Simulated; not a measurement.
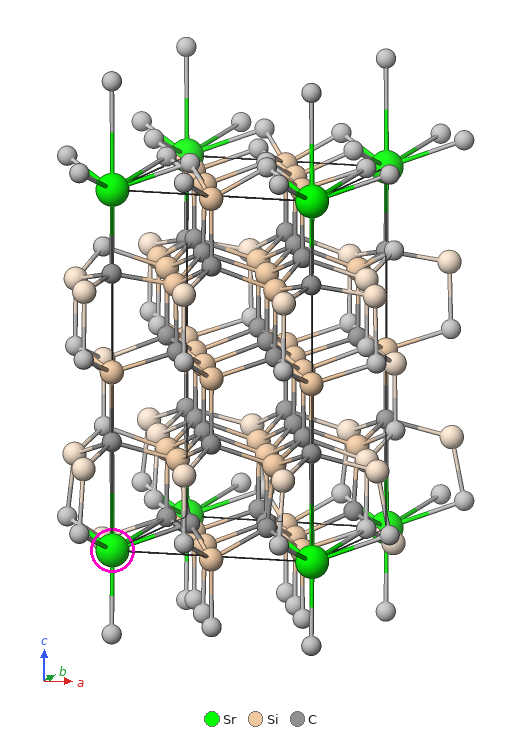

Ball-and-stick representation of a periodic structure, projected slightly off an axis. The frame is the cell (the run's own, in a reduced setting); atoms at its boundary are shown with their periodic copies. Every bond is drawn to its end, so some atoms lie outside the box, in fainter colours.

The composition is SrSi23C24.

Give the coordination environment of Si.

Answer. Each Si has four C.

What extended units do the bonds make?

Answer. The bonds build a three-dimensional framework.

The structure comes from a structure as deposited in the Crystallography Open Database, repeated into a supercell with a point defect put in. The atoms were relaxed in a fixed cell with DFT, PBE, plane-wave PAW, scalar-relativistic.

At this level of theory the run's own cell isn't at rest (compressed, at 9 GPa), so its distances can differ from those at equilibrium, the more so the softer the solid.

Run time: a run of the calculation behind this (48 atoms in its input) took 4.9 min of wall time on 4 threads of Intel Xeon Platinum 8259CL (Skylake/Cascade Lake), with a peak memory of 3 GiB. The host was shared, so the time is rough. The program was a development build.
